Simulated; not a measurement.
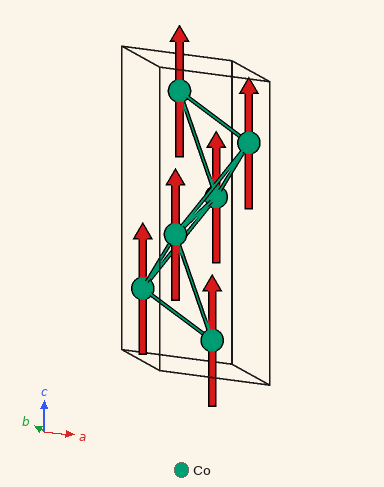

The crystal in a ball-and-stick representation, seen slightly off an axis. The box is the cell (the run's own, in a reduced setting); atoms on or close to its faces, edges and corners are drawn wherever they repeat. Arrows are the site magnetic moments above 0.25 μB; longer means larger, and red and blue are up and down (without spin-orbit coupling the axis itself is arbitrary).

This is the state reached for Co. Theory: DFT PBE, scalar-relativistic, plane waves, PAW. Numerical settings: plane waves up to 420 eV, k-points about 0.19 Å⁻¹ apart, Gaussian smearing of 0.1 eV, collinear spins.

**What is the magnetic arrangement?**

Ferromagnetic (within this cell). Site moments: 6 Co +1.7 μB. The net spin moment of the whole cell is 9.4 μB, including what lies between the atoms and on sites without an arrow.

The cell started as a structure based on an entry of the Materials Project. It was relaxed with DFT PBE, scalar-relativistic, plane waves, PAW under a constraint or pressure on the cell, so some stress remains.

The PBE cell relaxation behind this (6 atoms in its input) took 89 s on 8 threads of Arm Neoverse V2, with a peak memory of 1.6 GiB. The command was `dft run input.yaml --threads 8 --pin off --max-ram 20480MiB --backend cpu --events-out ev --progress --plain --runs-dir out`. The host was shared with other jobs. The program was a development build.
